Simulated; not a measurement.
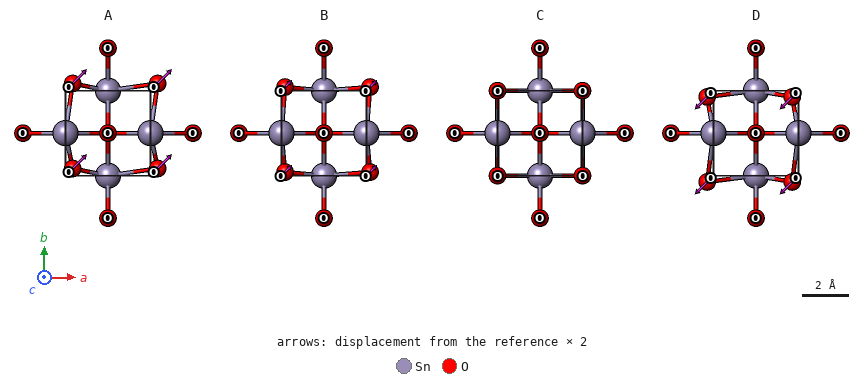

A scan of a crystal of SnO (P4/nmm) along one coordinate. Style: ball-and-stick. Shown: the cell of the calculation, along the c axis. Purple arrows: displacements from the reference.

Theory: DFT PBEsol+D3(BJ), scalar-relativistic, plane waves, PAW. (plane-wave cutoff 420 eV; k-point mesh 12 × 12 × 10; occupations gaussian; smearing width 0.15 eV; no spin polarisation). Energies (free energies at the smearing named) are counted from the relaxed crystal.

**What is being scanned?**

An O atom (one in each cell of 4 atoms) is moved towards the nearest copy of atom 4 (O) at 2.666 Å, all else fixed. In the frames the displacement is −0.45 Å (A), −0.225 Å (B), 0.00 Å (C), 0.3938 Å (D). Their energies are 967 meV/cell, 226 meV/cell, 0 meV/cell, 726 meV/cell.

Run times: 9 of the runs behind this (PBEsol+D3(BJ) single point; inputs of 4 atoms) took 8.5 to 35 s of wall time each (median 27 s), on one thread of Intel Xeon 6975P-C (Granite Rapids). The hosts were shared with other jobs. The program was a development build.
